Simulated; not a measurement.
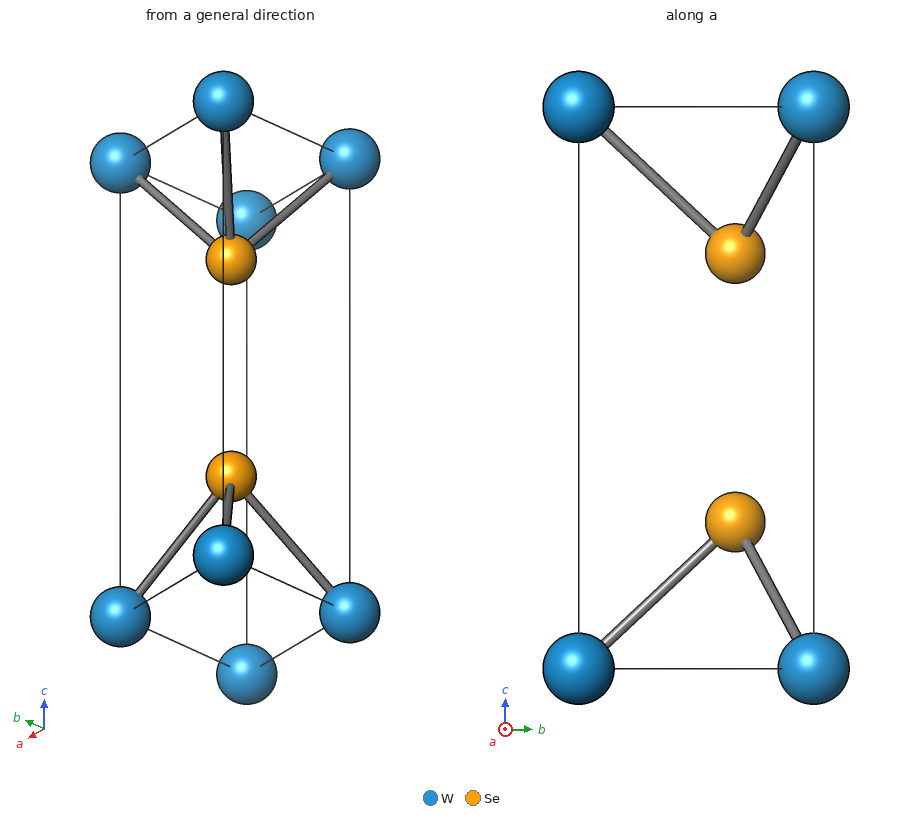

We look at a ball-and-stick model of the crystal from a general direction and along the a axis. The lines enclose the conventional unit cell; boundary atoms appear with their images.

Q: Which compound is drawn?

A: WSe₂. The cell holds 1 W, 2 Se, counting shared atoms by their share.

Q: Which of the Bravais lattices applies?

A: Primitive hexagonal.

Q: Name the space group.

A: P-6m2 (No. 187), with W on 1a and Se on 2h.

Q: What is the topology of the bonding, in broad terms?

A: The bonds build WSe2 layers parallel to (001).

Provenance: a structure listed in the Materials Project. Earlier steps of the study, as a rule a relaxation of our own, may have changed the cell and positions, so they can lie some per cent off the listed ones. The program was used for an electronic-structure calculation on it.

At this level of theory the run's own cell isn't at rest (compressed, at 10 GPa), so its distances can differ from those at equilibrium, the more so the softer the solid.

Run time: the run behind this (3 atoms in its input, 2 SCF iterations) needed 5 s of wall time on one thread of AMD EPYC 9R45 (Zen 5), with a peak memory of 0.41 GiB. The host was shared with other jobs. The program was a development build.
